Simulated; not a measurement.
**Field-gradient calculation, with input and output: Al₂O₃ (part 2 of 2)**

Al₂O₃ (30 atoms in the cell); DFT, r2SCAN, plane-wave PAW, default files, scalar-relativistic, no spin polarisation; cutoff 500 eV, 4×8×2 k-mesh, Fermi–Dirac smearing of 0.02 eV. The structure derives from a Materials Project entry. It belongs to a series of runs on one base structure; here: functional r2SCAN.

**The program's output, continued**
```
  k-point 2: bands = ["-13.5940", "-13.3529", "-13.0101", "-12.5105", "-12.4901", "-12.3432", "-12.2606", "-11.9225", "-11.9217", "-11.7803", "-11.6001", "-11.4975", "-11.4744", "-11.2911", "-11.2848", "-11.1711", "-10.8943", "-10.8881", "0.0948", "0.2549", "0.5827", "0.6335", "0.7031", "0.8875", "1.0032", "1.1622", "1.4725", "1.8265", "1.9350", "2.2593", "2.3415", "2.3941", "2.4756", "2.7944", "2.9608", "3.1113", "3.1171", "3.2423", "3.3023", "3.3370", "3.4332", "3.6330", "3.7737", "3.7874", "3.7934", "3.8949", "4.0635", "4.0890", "4.2117", "4.3370", "4.5307", "4.5328", "4.5804", "4.6756", "4.7267", "4.8790", "4.9049", "4.9630", "4.9971", "5.0866", "5.1981", "5.2809", "5.4753", "5.4967", "5.6072", "5.7143", "5.7571", "5.8811", "5.9061", "6.1679", "6.3850", "6.4006", "12.6448", "13.7670", "14.0137", "15.0130", "15.3718", "15.5061", "16.1733", "16.2364", "16.3569", "16.5383", "16.8248", "16.8605", "16.8909", "16.9937", "17.0542", "17.6339", "17.6603", "17.8928", "18.0795", "18.0884", "18.2076", "18.6252", "18.8444", "19.1795", "19.2654", "19.6223", "19.6883", "20.0161", "20.2259", "20.3341"]
  k-point 29: bands = ["-12.0463", "-12.0463", "-11.9831", "-11.9831", "-11.9027", "-11.9027", "-11.7377", "-11.7377", "-11.5147", "-11.5147", "-11.4202", "-11.4202", "-11.3758", "-11.3758", "-11.1214", "-11.1214", "-10.9954", "-10.9954", "-0.1238", "-0.1238", "0.2188", "0.2188", "0.4027", "0.4027", "0.6340", "0.6340", "0.9061", "0.9061", "0.9889", "0.9889", "1.1786", "1.1786", "1.5331", "1.5331", "1.7278", "1.7278", "2.4791", "2.4791", "2.6248", "2.6248", "2.8055", "2.8055", "3.1795", "3.1795", "3.3374", "3.3374", "3.6169", "3.6169", "3.8984", "3.8984", "4.2418", "4.2418", "4.3693", "4.3693", "4.4384", "4.4384", "4.6958", "4.6958", "4.9512", "4.9512", "5.1541", "5.1541", "5.2315", "5.2315", "5.2736", "5.2736", "5.5091", "5.5091", "5.7113", "5.7113", "5.9315", "5.9315", "15.0699", "15.0699", "15.6724", "15.6724", "16.1854", "16.1854", "16.5005", "16.5005", "16.5721", "16.5721", "16.9918", "16.9918", "17.3195", "17.3195", "17.6228", "17.6228", "18.1464", "18.1464", "18.2176", "18.2176", "18.6998", "18.6998", "19.0823", "19.0823", "19.7007", "19.7007", "19.7755", "19.7755", "20.1181", "20.1181"]
--- Löwdin populations: 30 sites ---
  site symbol       q [e]
     0     Al      1.6656
     1     Al      1.6106
     2     Al      1.6716
     3     Al      1.6052
     4     Al      1.6552
     5     Al      1.6298
     6     Al      1.6298
     7     Al      1.6552
     8     Al      1.6052
     9     Al      1.6716
    10     Al      1.6106
    11     Al      1.6656
    12      O      6.8188
    13      O      6.8672
    14      O      6.8334
    15      O      6.8266
    16      O      6.8725
    17      O      6.8254
    18      O      6.8146
    19      O      6.8614
    20      O      6.8304
    21      O      6.8304
    22      O      6.8614
    23      O      6.8146
    24      O      6.8254
    25      O      6.8725
    26      O      6.8266
    27      O      6.8334
    28      O      6.8672
    29      O      6.8188
  spilling = 0.008496 (of n_electrons = 144.000000)
```

**File populations.tsv**
```
# site	symbol	l	j	q
# orbitals = lowdin
# n_electrons = 144.000000
# spilling = 0.008496
0	Al	0_3S	-	0.462946
0	Al	1_3P	-	1.202687
1	Al	0_3S	-	0.467401
1	Al	1_3P	-	1.143168
2	Al	0_3S	-	0.478983
2	Al	1_3P	-	1.192623
3	Al	0_3S	-	0.455536
3	Al	1_3P	-	1.149662
4	Al	0_3S	-	0.463936
4	Al	1_3P	-	1.191218
5	Al	0_3S	-	0.458164
5	Al	1_3P	-	1.171681
6	Al	0_3S	-	0.458164
6	Al	1_3P	-	1.171681
7	Al	0_3S	-	0.463936
7	Al	1_3P	-	1.191218
8	Al	0_3S	-	0.455536
8	Al	1_3P	-	1.149662
9	Al	0_3S	-	0.478983
9	Al	1_3P	-	1.192623
10	Al	0_3S	-	0.467401
10	Al	1_3P	-	1.143168
11	Al	0_3S	-	0.462946
11	Al	1_3P	-	1.202687
12	O	0_2S	-	1.653236
12	O	1_2P	-	5.165597
13	O	0_2S	-	1.610726
13	O	1_2P	-	5.256484
14	O	0_2S	-	1.630581
14	O	1_2P	-	5.202787
15	O	0_2S	-	1.634866
15	O	1_2P	-	5.191720
16	O	0_2S	-	1.602468
16	O	1_2P	-	5.270057
17	O	0_2S	-	1.660388
17	O	1_2P	-	5.165027
18	O	0_2S	-	1.658002
18	O	1_2P	-	5.156559
19	O	0_2S	-	1.620914
19	O	1_2P	-	5.240477
20	O	0_2S	-	1.622098
20	O	1_2P	-	5.208323
21	O	0_2S	-	1.622098
21	O	1_2P	-	5.208323
22	O	0_2S	-	1.620914
22	O	1_2P	-	5.240477
23	O	0_2S	-	1.658002
23	O	1_2P	-	5.156559
24	O	0_2S	-	1.660388
24	O	1_2P	-	5.165027
25	O	0_2S	-	1.602468
25	O	1_2P	-	5.270057
26	O	0_2S	-	1.634866
26	O	1_2P	-	5.191720
27	O	0_2S	-	1.630581
27	O	1_2P	-	5.202787
28	O	0_2S	-	1.610726
28	O	1_2P	-	5.256484
29	O	0_2S	-	1.653236
29	O	1_2P	-	5.165597
```

**File rho_z.tsv**
```
# z_ang	rho[e/angstrom^3]
# format = dft-planar-average/11
# lattice	7.114438000	0.000000000	0.000000000
# lattice	0.000000000	2.913709000	0.000000000
# lattice	-3.085046000	0.000000000	13.494180000
# sites	30
# site	13	1.151314976	2.185281750	0.375731948
# site	13	3.648575917	2.185281750	1.521374336
# site	13	0.749671261	0.728427250	2.870657394
# site	13	4.867100838	0.728427250	4.016029898
# site	13	2.522554789	2.185281750	5.563191612
# site	13	-0.149851149	2.185281750	5.364881143
# site	13	4.179243149	0.728427250	8.129298857
# site	13	1.506837211	0.728427250	7.930988388
# site	13	-0.837708838	2.185281750	9.478150102
# site	13	3.279720739	2.185281750	10.623522606
# site	13	0.380816083	0.728427250	11.972805664
# site	13	2.878077024	0.728427250	13.118448052
# site	8	2.427420004	0.728427250	0.028121871
# site	8	4.357945942	0.728427250	2.264013038
# site	8	0.052344455	0.728427250	1.047823077
# site	8	1.874241546	2.185281750	2.163144042
# site	8	3.926029650	2.185281750	4.450987802
# site	8	-0.403913388	2.185281750	3.465278436
# site	8	1.480917132	0.728427250	4.655600053
# site	8	-1.160561740	0.728427250	5.489068081
# site	8	3.067611776	0.728427250	6.687931515
# site	8	0.961780224	2.185281750	6.806248485
# site	8	5.189953740	2.185281750	8.005111919
# site	8	2.548474868	2.185281750	8.838579947
# site	8	4.433305388	0.728427250	10.028901564
# site	8	0.103362350	0.728427250	9.043192198
# site	8	2.155150454	0.728427250	11.331035958
# site	8	3.977047545	2.185281750	12.446356923
# site	8	-0.328553942	2.185281750	11.230166962
# site	8	1.601971996	2.185281750	13.466058129
0.000000	7.822759e-1
0.128170	7.540001e-1
0.256340	6.763167e-1
0.384509	5.747863e-1
0.512679	4.897019e-1
0.640849	4.497324e-1
0.769019	4.493137e-1
0.897189	4.623385e-1
1.025359	4.663634e-1
1.153528	4.510126e-1
1.281698	4.184093e-1
1.409868	3.813946e-1
1.538038	3.613964e-1
1.666208	3.814171e-1
1.794378	4.523531e-1
1.922547	5.597498e-1
2.050717	6.682484e-1
2.178887	7.394837e-1
2.307057	7.488681e-1
2.435227	6.927220e-1
2.563396	5.878197e-1
2.691566	4.684340e-1
2.819736	3.725189e-1
2.947906	3.231673e-1
3.076076	3.222438e-1
3.204246	3.559674e-1
3.332415	4.008041e-1
3.460585	4.340611e-1
3.588755	4.454940e-1
3.716925	4.372735e-1
3.845095	4.195584e-1
3.973265	4.126989e-1
4.101434	4.412850e-1
4.229604	5.139089e-1
4.357774	6.128645e-1
4.485944	7.060450e-1
4.614114	7.653170e-1
4.742283	7.747693e-1
4.870453	7.337482e-1
4.998623	6.594166e-1
5.126793	5.844408e-1
5.254963	5.355496e-1
5.383133	5.140309e-1
5.511302	5.029022e-1
5.639472	4.841008e-1
5.767642	4.489069e-1
5.895812	3.990603e-1
6.023982	3.493171e-1
6.152152	3.227948e-1
6.280321	3.378472e-1
6.408491	4.001311e-1
6.536661	4.996290e-1
6.664831	6.090674e-1
6.793001	6.927708e-1
6.921170	7.238262e-1
7.049340	6.927708e-1
7.177510	6.090674e-1
7.305680	4.996290e-1
7.433850	4.001311e-1
7.562020	3.378472e-1
7.690189	3.227948e-1
7.818359	3.493171e-1
7.946529	3.990603e-1
8.074699	4.489069e-1
8.202869	4.841008e-1
8.331039	5.029022e-1
8.459208	5.140309e-1
8.587378	5.355496e-1
8.715548	5.844408e-1
8.843718	6.594166e-1
8.971888	7.337482e-1
9.100057	7.747693e-1
9.228227	7.653170e-1
9.356397	7.060450e-1
9.484567	6.128645e-1
9.612737	5.139089e-1
9.740907	4.412850e-1
9.869076	4.126989e-1
9.997246	4.195584e-1
10.125416	4.372735e-1
10.253586	4.454940e-1
10.381756	4.340611e-1
10.509926	4.008041e-1
10.638095	3.559674e-1
10.766265	3.222438e-1
10.894435	3.231673e-1
11.022605	3.725189e-1
11.150775	4.684340e-1
11.278944	5.878197e-1
11.407114	6.927220e-1
11.535284	7.488681e-1
11.663454	7.394837e-1
11.791624	6.682484e-1
11.919794	5.597498e-1
12.047963	4.523531e-1
12.176133	3.814171e-1
12.304303	3.613964e-1
12.432473	3.813946e-1
12.560643	4.184093e-1
12.688813	4.510126e-1
12.816982	4.663634e-1
12.945152	4.623385e-1
13.073322	4.493137e-1
13.201492	4.497324e-1
13.329662	4.897019e-1
13.457831	5.747863e-1
13.586001	6.763167e-1
13.714171	7.540001e-1
```

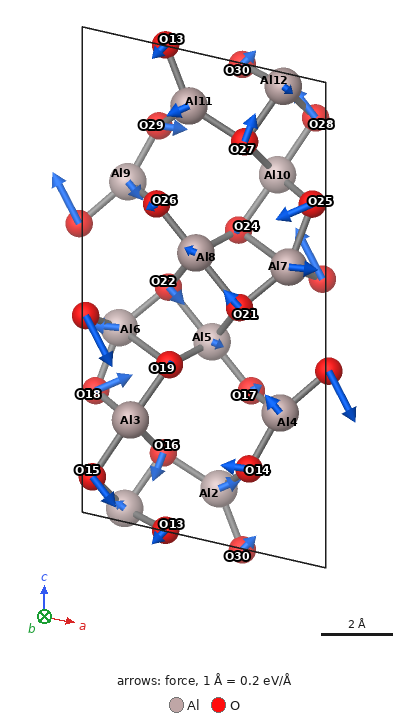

Figure 1. Forces on the atoms as blue arrows (ball-and-stick view of the cell of the calculation, along the b axis; atoms are numbered from 1 in the order of the input); the smallest are left out. The largest act on O20, O23 (0.33 eV/Å); O18, O25 (0.23 eV/Å); O15, O28 (0.22 eV/Å); O16, O27 (0.18 eV/Å), among others. The geometry is not a stationary point of this energy.

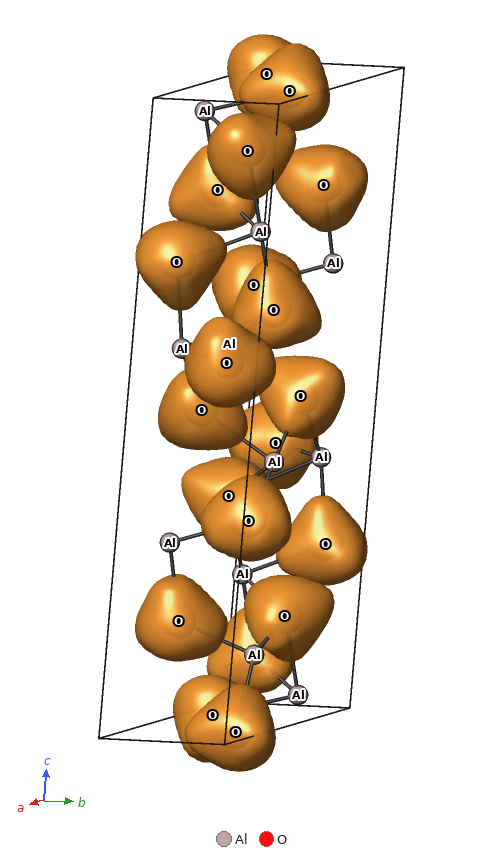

Figure 2. Isosurface of the ELF at 0.7 (orange), seen slightly off an axis. Core shells and regions of very low density are left out. Sticks mark near contacts. The outline is the cell set on symmetry axes. Values along some short contacts: Al–O (1.78 Å): the ELF is about 0.85 at the midpoint. Al–O (1.82 Å): the ELF is about 0.80 at the midpoint. In a PAW calculation such maps are meaningful between the atoms, not at the nuclei.

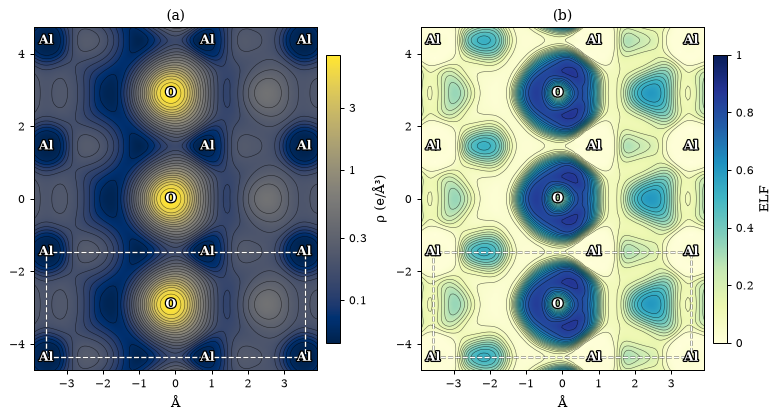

Figure 3. (a) valence electron density; (b) ELF on the (001) plane of the conventional cell. The plane passes through Al and O nuclei. Al–O (1.78 Å): ρ at the midpoint is about 0.78 e/Å³; the ELF is about 0.85 at the midpoint. Away from the nuclei the density in this plane falls to 0.05 e/Å³ at its lowest.

The run was set up as follows.

**Input**
```yaml
crystal:
  lattice:
    - [7.114438, 0.0, 0.0]
    - [0.0, 2.913709, 0.0]
    - [-3.085046, 0.0, 13.49418]
  atoms:
    - { symbol: Al, position: [0.173902, 0.75, 0.027844] }
    - { symbol: Al, position: [0.56173, 0.75, 0.112743] }
    - { symbol: Al, position: [0.197621, 0.25, 0.212733] }
    - { symbol: Al, position: [0.81317, 0.25, 0.297612] }
    - { symbol: Al, position: [0.53334, 0.75, 0.412266] }
    - { symbol: Al, position: [0.151336, 0.75, 0.39757] }
    - { symbol: Al, position: [0.848664, 0.25, 0.60243] }
    - { symbol: Al, position: [0.46666, 0.25, 0.587734] }
    - { symbol: Al, position: [0.18683, 0.75, 0.702388] }
    - { symbol: Al, position: [0.802379, 0.75, 0.787267] }
    - { symbol: Al, position: [0.43827, 0.25, 0.887257] }
    - { symbol: Al, position: [0.826098, 0.25, 0.972156] }
    - { symbol: O, position: [0.3421, 0.25, 0.002084] }
    - { symbol: O, position: [0.685303, 0.25, 0.167777] }
    - { symbol: O, position: [0.041029, 0.25, 0.07765] }
    - { symbol: O, position: [0.332954, 0.75, 0.160302] }
    - { symbol: O, position: [0.694871, 0.75, 0.329845] }
    - { symbol: O, position: [0.054582, 0.75, 0.256798] }
    - { symbol: O, position: [0.357763, 0.25, 0.345008] }
    - { symbol: O, position: [0.013262, 0.25, 0.406773] }
    - { symbol: O, position: [0.646096, 0.25, 0.495616] }
    - { symbol: O, position: [0.353904, 0.75, 0.504384] }
    - { symbol: O, position: [0.986738, 0.75, 0.593227] }
    - { symbol: O, position: [0.642237, 0.75, 0.654992] }
    - { symbol: O, position: [0.945418, 0.25, 0.743202] }
    - { symbol: O, position: [0.305129, 0.25, 0.670155] }
    - { symbol: O, position: [0.667046, 0.25, 0.839698] }
    - { symbol: O, position: [0.958971, 0.75, 0.92235] }
    - { symbol: O, position: [0.314697, 0.75, 0.832223] }
    - { symbol: O, position: [0.6579, 0.75, 0.997916] }
kpoints:
  mp_grid: { grid: [4, 8, 2] }
scf:
  occupations: { method: fermi_dirac, width: 0.02 }
hamiltonian:
  xc: r2scan
  pseudopotentials: { kind: paw }
output:
  forces: true
  stress: true
  populations: true
  efg:
    quadrupole_moments_barn: { Al: 0.1466, O: -0.02558 }
    contact_densities: true
  write_density: true
  write_potential: true
  elf: true
  volumetric_format: npy
```

Command:
```bash
dft run input.yaml --threads 1 --pin off --max-ram 2560MiB --backend cpu --events-out ev --progress --plain --runs-dir out
```

**Key numbers**

```csv
quantity,value
outcome,converged
space group (tolerance 0.01 Å),P2₁/m (11)
electrons treated,144
free energy,−16768.4970 eV
Fermi energy,9.230 eV
gap on the k-point mesh,5.53 eV
pressure,−6.79 GPa
field gradient V_zz (10²¹ V/m²),"Al 1.25, Al 2.52, Al 0.65, Al 3.32, Al −1.73, Al 3.03, Al 3.03, Al −1.73 (the first 8 of 30 sites)"
largest force (length of the vector),0.332 eV/Å
hardware,"1 thread of AMD EPYC (Zen 5), 450 GiB of memory available, shared host"
wall time,74 s
peak memory,1.6 GiB
```

The cell is under a tension of 6.8 GPa at this level, so it is not at its volume of zero pressure.
